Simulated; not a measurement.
## Two runs on C

System: C (P-1, 12 atoms in the cell).
Method of run A: DFT PBE, scalar-relativistic, plane waves, PAW, PAW set soft_1, no spin polarisation.

The structure derives from an entry of the Crystallography Open Database. Text and figures count atoms from 1; the logs count them from 0 in places.

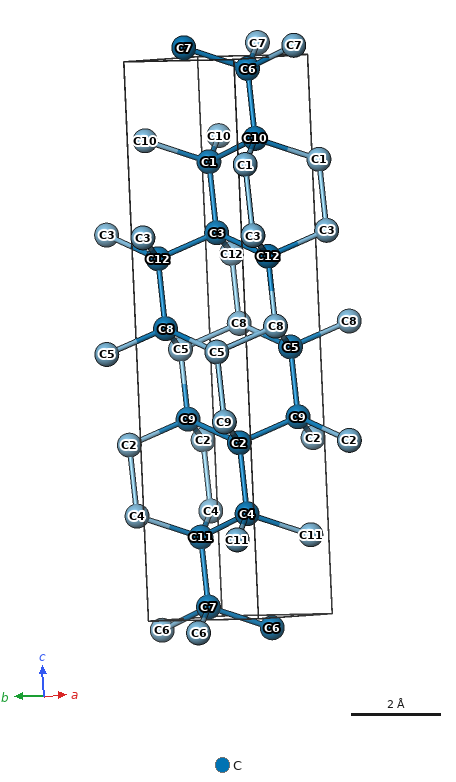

**Figure 1.** The input geometry (ball-and-stick view of the cell of the calculation, set on other vectors, seen at an oblique angle; neighbours outside the cell are drawn fainter; atoms are numbered from 1 in the order of the input). An atom can appear more than once, as a periodic image. Near neighbours in the periodic cell (some may lie outside the picture): C has 4 C at 1.51 to 1.73 Å.

**The input, run A**
```yaml
crystal:
  lattice:
    - [2.5961621202, 0.1386300161, 0.1386300161]
    - [-1.1780239444, 2.1790273404, 0.0507421076]
    - [0.6836011873, 0.6836011873, 12.8019858714]
  atoms:
    - { symbol: C, position: [0.0, 0.0, 0.1868593266] }
    - { symbol: C, position: [0.0, 0.0, 0.6868593266] }
    - { symbol: C, position: [0.0, 0.0, 0.3131406734] }
    - { symbol: C, position: [0.0, 0.0, 0.8131406734] }
    - { symbol: C, position: [0.3333333333, 0.6666666667, 0.5207665411] }
    - { symbol: C, position: [0.6666666667, 0.3333333333, 0.0207665411] }
    - { symbol: C, position: [0.3333333333, 0.6666666667, 0.9792334589] }
    - { symbol: C, position: [0.6666666667, 0.3333333333, 0.4792334589] }
    - { symbol: C, position: [0.3333333333, 0.6666666667, 0.6450950823] }
    - { symbol: C, position: [0.6666666667, 0.3333333333, 0.1450950823] }
    - { symbol: C, position: [0.3333333333, 0.6666666667, 0.8549049177] }
    - { symbol: C, position: [0.6666666667, 0.3333333333, 0.3549049177] }
basis:
  ecutwfc: 520.0
kpoints:
  mp_grid: { grid: [12, 12, 2] }
hamiltonian:
  xc: pbe
  pseudopotentials: { kind: paw, paw: { folder: soft_1 } }
scf:
  occupations: { method: gaussian, width: 0.05 }
output:
  forces: true
  stress: true
  eigenvalues: true
```

Command:
```bash
dft run input.yaml --threads 2 --pin off --max-ram 4096MiB --backend cpu --events-out ev --progress --plain --runs-dir out
```

Hardware: 2 threads of Arm Neoverse N1, 98 GiB of memory available, shared host.

**Output, shortened to warnings, some set-up lines, iterations and results (run A)**
```
Basis set: ecut = 520 eV, 1977 PW (Γ), exchange–correlation on 40×40×192 points (8 copies of the dense FFT grid, shifted against one another)
Symmetry: 2 space group operations
k-points: 148 of 288
Initial density: superposition of atomic densities (chi_scale 0.1, normalization cell)
[...]
SCF iter   1: F=—  HF=-3008.459420 eV  |F-HF|=—  |Δ(HF+E_count)|=         —  Δρ=1.21e-1  dr2=7.78e0  ethr=3.10e-3  ⟨swp⟩=6.1  Hψ=23269  notcnv=0  defer=109
SCF iter   2: F=—  HF=-3006.083376 eV  |F-HF|=—  |Δ(HF+E_count)|=    2.38e0  Δρ=5.14e-2  dr2=1.25e0  ethr=3.10e-3  ⟨swp⟩=2.4  Hψ=11126  notcnv=0  defer=841
SCF iter   3: F=—  HF=-3005.789392 eV  |F-HF|=—  |Δ(HF+E_count)|=   2.94e-1  Δρ=4.65e-3  dr2=5.89e-3  ethr=2.61e-3  ⟨swp⟩=3.0  Hψ=8964  notcnv=0  defer=841
SCF iter   4: F=—  HF=-3005.792191 eV  |F-HF|=—  |Δ(HF+E_count)|=   2.80e-3  Δρ=3.82e-4  dr2=1.67e-4  ethr=1.23e-5  ⟨swp⟩=2.9  Hψ=8443  notcnv=0  defer=397
SCF iter   5: F=—  HF=-3005.792172 eV  |F-HF|=—  |Δ(HF+E_count)|=   1.83e-5  Δρ=1.34e-4  dr2=1.33e-5  ethr=3.49e-7  ⟨swp⟩=2.0  Hψ=7168  notcnv=0  defer=397
SCF iter   6: F=—  HF=-3005.792224 eV  |F-HF|=—  |Δ(HF+E_count)|=   5.19e-5  Δρ=3.65e-5  dr2=4.87e-7  ethr=2.77e-8  ⟨swp⟩=2.2  Hψ=7297  notcnv=0  defer=397
SCF iter   7: F=-3005.792225 eV  HF=-3005.792225 eV  |F-HF|=1.10e-8  |Δ(HF+E_count)|=   5.15e-7  Δρ=7.16e-6  dr2=2.26e-8  ethr=2.08e-10  ⟨swp⟩=11.4  Hψ=24605  notcnv=0
SCF 1 converged in 7 iterations: F = -3005.792225 eV  dr2 = 2.26e-8
SCF converged after 7 iterations
Free energy (F): -3005.792225 eV
Harris-Foulkes:  -3005.792225 eV  (|F-HF|=1.10e-8)
Internal energy: -3005.792225 eV  (E = F + TS)
E sigma→0 (E₀):  -3005.792225 eV
Fermi energy:    13.711915 eV
--- Per-component energies (eV) ---
  E_band       = 165.116033
  E_kinetic    = 1046.263329
  E_local      = -705.485481  (includes V_loc(G=0)·N_el)
  E_nonlocal   = 273.216678
  E_hartree    = 167.679458
  E_xc         = -563.492397
  E_vxc        = -695.220532  (∫ρ·V_xc dr)
  E_paw        = -1196.801565  (= ΣΔE_a)
  E_vpaw       = -89.016267  (= ΣTr[D̂ρ^β])
  E_aug_tail   = 0.000013  (compensation charges beyond the density's cutoff)
  E_ewald      = -2027.172261
  E_smearing   = -0.000000  (= −TS)
  E_closure    = -0.000000  (closes the sum)
  Σ components = -3005.792225   (vs F -3005.792225, Δ=0.00e0)
--- Forces (eV/Å), atoms counted from 1 ---
  atom   1  C     -0.22918238     0.01047173     0.00331666
  atom   2  C      0.48474823     0.41866210     0.54536903
  atom   3  C     -0.48474823    -0.41866210    -0.54536903
  atom   4  C      0.22918238    -0.01047173    -0.00331666
  atom   5  C      0.46989147     0.54334711     0.52496264
  atom   6  C      0.04056736     0.14447050     0.08907583
  atom   7  C     -0.04056736    -0.14447050    -0.08907583
  atom   8  C     -0.46989147    -0.54334711    -0.52496264
  atom   9  C     -0.48651940    -0.53909638    -0.44691555
  atom  10  C     -0.02157615    -0.15114606    -0.01455144
  atom  11  C      0.02157615     0.15114606     0.01455144
  atom  12  C      0.48651940     0.53909638     0.44691555
  max |Σ_I F_I| component: 5.55e-17 eV/Å
--- Stress (GPa, compression-positive) ---
      -26.061115     -47.225927     -44.317570
      -47.225926     -22.158841     -43.709758
      -44.317569     -43.709760     -24.842185
  P = ⅓ Tr σ = -24.3540 GPa (-243.540 kbar)
```

The input of run B differs as follows (lines with − go, lines with + come):
```diff
-    - [2.5961621202, 0.1386300161, 0.1386300161]
-    - [-1.1780239444, 2.1790273404, 0.0507421076]
-    - [0.6836011873, 0.6836011873, 12.8019858714]
+    - [2.4953402903, 0.0, 0.0]
+    - [-1.2476701452, 2.1610280825, 0.0]
+    - [0.0, 0.0, 12.3048213715]
-basis:
-  ecutwfc: 520.0
+  convergence: { dr2_threshold: 1.0e-06 }
```

How does run B compare with run A?

With the same functional and potentials, run B lies 311.7 meV per atom lower (other lines of the input change too). The gap on the mesh goes from 2.22 to 4.52 eV. The pressure goes from −24.35 to 13.79 GPa. The largest force goes from 0.890 to 0.023 eV/Å. The volume per atom goes from 6.18 to 5.53 Å³. The SCF takes 6 iterations against 7. The irreducible k-points go from 148 to 38. The plane waves at Γ go from 1977 to 1271. On the same kind of shared host run B took about 0.18 times as long.

**Output, shortened to warnings, some set-up lines, iterations and results (run B)**
```
Warning: scf.convergence.dr2_threshold = 1e-6 eV is looser than this run's default, which is 1e-7 eV or tighter. The error in the forces grows as the threshold's square root, so leave the key out unless less accurate forces are enough
Warning: output.stress: scf.convergence.dr2_threshold = 1e-6 eV is looser than the 1.2e-9 eV advised for a printed stress (1e-10 eV for each atom of the cell: 12). What an SCF threshold leaves in a stress goes as its square root, and in the free energy as the threshold itself, and one threshold admits the most on a small cell: of the crystals measured, under no hybrid functional and no lock of …
Basis set: ecut = 420 eV, 1271 PW (Γ), exchange–correlation on 36×36×180 points (8 copies of the dense FFT grid, shifted against one another)
Symmetry: 24 space group operations
k-points: 38 of 288
Initial density: superposition of atomic densities (chi_scale 0.1, normalization cell)
[...]
SCF iter   1: F=—  HF=-3013.117682 eV  |F-HF|=—  |Δ(HF+E_count)|=         —  Δρ=1.45e-1  dr2=9.80e0  ethr=3.10e-3  ⟨swp⟩=6.3  Hψ=6296  notcnv=0  defer=14
SCF iter   2: F=—  HF=-3009.932592 eV  |F-HF|=—  |Δ(HF+E_count)|=    3.19e0  Δρ=5.97e-2  dr2=1.53e0  ethr=3.10e-3  ⟨swp⟩=2.8  Hψ=2975  notcnv=0  defer=216
SCF iter   3: F=—  HF=-3009.529508 eV  |F-HF|=—  |Δ(HF+E_count)|=   4.03e-1  Δρ=5.20e-3  dr2=6.16e-3  ethr=3.10e-3  ⟨swp⟩=2.9  Hψ=2266  notcnv=0  defer=216
SCF iter   4: F=—  HF=-3009.532867 eV  |F-HF|=—  |Δ(HF+E_count)|=   3.36e-3  Δρ=5.38e-4  dr2=4.09e-4  ethr=1.28e-5  ⟨swp⟩=2.5  Hψ=2081  notcnv=0  defer=102
SCF iter   5: F=—  HF=-3009.532766 eV  |F-HF|=—  |Δ(HF+E_count)|=   1.00e-4  Δρ=1.75e-4  dr2=8.96e-6  ethr=8.51e-7  ⟨swp⟩=2.2  Hψ=1891  notcnv=0  defer=102
SCF iter   6: F=-3009.532774 eV  HF=-3009.532773 eV  |F-HF|=7.02e-7  |Δ(HF+E_count)|=   6.95e-6  Δρ=4.45e-5  dr2=3.58e-7  ethr=2.08e-9  ⟨swp⟩=11.6  Hψ=6548  notcnv=0
SCF 1 converged in 6 iterations: F = -3009.532774 eV  dr2 = 3.58e-7
SCF converged after 6 iterations
Free energy (F): -3009.532774 eV
Harris-Foulkes:  -3009.532773 eV  (|F-HF|=7.02e-7)
Internal energy: -3009.532774 eV  (E = F + TS)
E sigma→0 (E₀):  -3009.532774 eV
Fermi energy:    16.164893 eV
--- Per-component energies (eV) ---
  E_band       = 224.210594
  E_kinetic    = 1089.147027
  E_local      = -652.497913  (includes V_loc(G=0)·N_el)
  E_nonlocal   = 276.275997
  E_hartree    = 157.583276
  E_xc         = -575.265628
  E_vxc        = -710.687621  (∫ρ·V_xc dr)
  E_paw        = -1200.359814  (= ΣΔE_a)
  E_vpaw       = -93.190769  (= ΣTr[D̂ρ^β])
  E_aug_tail   = 0.000261  (compensation charges beyond the density's cutoff)
  E_ewald      = -2104.415981
  E_smearing   = -0.000000  (= −TS)
  E_closure    = -0.000000  (closes the sum)
  Σ components = -3009.532774   (vs F -3009.532774, Δ=0.00e0)
--- Forces (eV/Å), atoms counted from 1 ---
  atom   1  C     -0.00000000     0.00000000     0.02348405
  atom   2  C      0.00000000    -0.00000000     0.02348405
  atom   3  C     -0.00000000     0.00000000    -0.02348405
  atom   4  C      0.00000000    -0.00000000    -0.02348405
  atom   5  C      0.00000000    -0.00000000     0.00378008
  atom   6  C     -0.00000000     0.00000000     0.00378008
  atom   7  C      0.00000000    -0.00000000    -0.00378008
  atom   8  C     -0.00000000     0.00000000    -0.00378008
  atom   9  C     -0.00000000     0.00000000    -0.01216173
  atom  10  C      0.00000000    -0.00000000    -0.01216173
  atom  11  C     -0.00000000     0.00000000     0.01216173
  atom  12  C      0.00000000    -0.00000000     0.01216173
  max |Σ_I F_I| component: 7.40e-17 eV/Å
--- Stress (GPa, compression-positive) ---
       13.767580       0.000000       0.000000
       -0.000000      13.767580       0.000000
        0.000000       0.000000      13.830974
  P = ⅓ Tr σ = 13.7887 GPa (137.887 kbar)
```

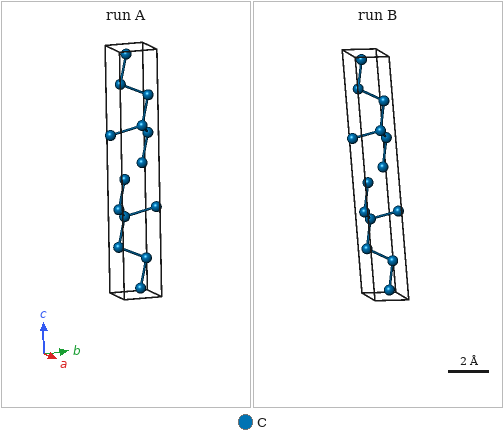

**Figure 2.** The two input geometries at one scale (ball-and-stick view of the reduced cell, seen slightly off an axis). The atoms keep their places relative to the cell (all moves are under 0.005 Å). The volume changes by −10.5 %, with a 2.478 → 2.495 Å (+0.7 %), b 2.604 → 2.495 Å (−4.2 %), c 12.739 → 12.555 Å (−1.4 %), α 90.7° → 95.7°, β 93.7° → 95.7°, γ 115.2° → 120.0°. Among the contacts that change: C–C 1.732 → 1.530 Å, C–C 1.650 → 1.530 Å, C–C 1.621 → 1.554 Å, C–C 1.596 → 1.530 Å.

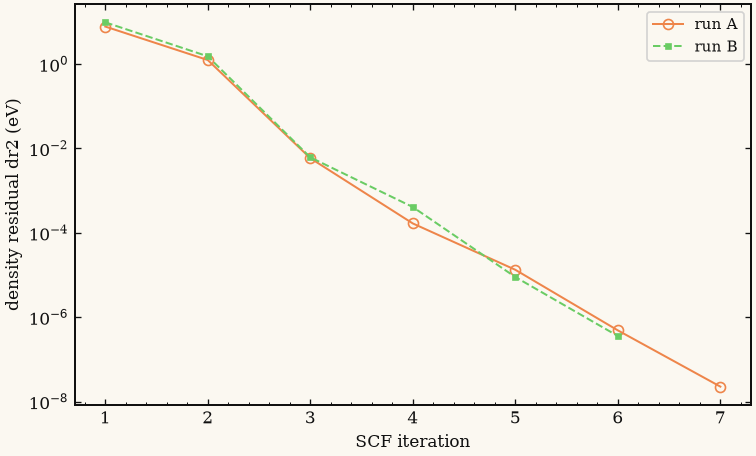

**Figure 3.** Convergence of the two runs: density residual dr2 against the SCF iteration. Run A takes 7 iterations in all, and run B takes 6.

**The two runs side by side**

```tsv
quantity	run A	run B
outcome	converged	converged
free energy per atom (eV)	−250.4827	−250.7944
gap on the mesh (eV)	2.22	4.52
pressure (GPa)	−24.35	13.79
volume per atom (Å³)	6.18	5.53
largest force (eV/Å)	0.890	0.023
SCF iterations	7	6
irreducible k-points	148	38
plane waves at Γ	1977	1271
wall time (shared host)	28 s	5.1 s
```

For run A: The cell is under a tension of 24 GPa at this level, so it is not at its volume of zero pressure. For run B: Warnings: the SCF threshold is loose for the printed forces; the SCF threshold is looser than advised for the printed stress. The cell is under a pressure of 13.8 GPa at this level, so it is not at its volume of zero pressure.
